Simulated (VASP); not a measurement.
System: NiAs-type BaO, space group P6_3/mmc (No. 194), 4 atoms in the cell.

```
Ba O
1.0
     3.78256    0.00000    0.00000
    -1.89128    3.27579    0.00000
     0.00000    0.00000    6.58306
Ba O
2 2
Cartesian
  0.0000 2.1839 1.6458
  1.8913 1.0919 4.9373
  0.0000 0.0000 3.2915
  0.0000 0.0000 0.0000
```

VASP 6.6.1; PBEsol, VASP PAW PBE potentials, release 64 (Ba_sv, O), no spin polarisation, no spin-orbit coupling, 9×9×4 k mesh, 520 eV cutoff, Gaussian smearing of 0.02 eV.

Predict the main features of the band structure and density of states. The path is Γ–M–K–Γ–A–L–H–A|L–M|K–H.

The material is gapped. The gap along this path is 2.29 eV, from the valence-band top at Γ to the conduction-band bottom at M; the smallest direct gap, at M, is only slightly larger at 2.35 eV. At M the top valence band lies only 0.05 eV lower. The top valence level at Γ is a single band, not degenerate (spin aside). The top valence band spans 1.0 eV and the lowest conduction band 2.3 eV. The direct gaps are 4.69 eV at H, 3.15 eV at Γ and 5.09 eV at A.

The PAW data sets were made with another functional. Spin-orbit coupling is left out, which matters for Ba. LDA, GGA and most meta-GGA functionals understate gaps. The usual form of BaO is rocksalt. The cell was derived from a database entry in an earlier step, so it needn't be the measured one.

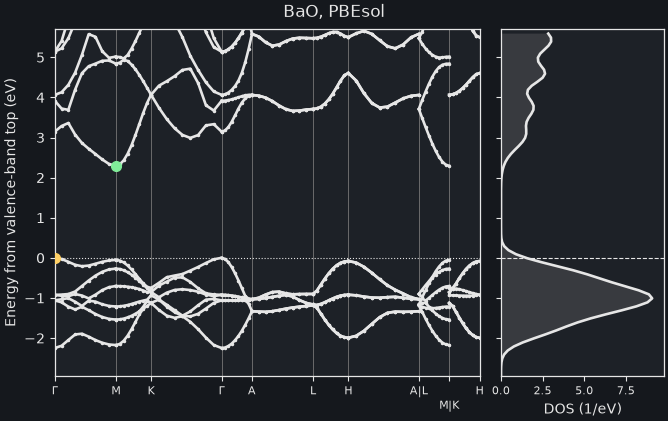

Band structure and density of states. Energies are counted from the top of the valence band. The DOS curve is built from the levels of the k mesh with Gaussians 0.55 eV wide, which also blur the band edges; ripples of that width can come from the mesh.

Run time: the PBEsol band structure behind this (4 atoms in its input) needed 2.9 min of wall time on one MPI rank of Intel Xeon Platinum 8259CL (Skylake/Cascade Lake). Launch command: `mpirun -np 1 vasp_std > vasp.out`. The host was shared, so the time is rough.
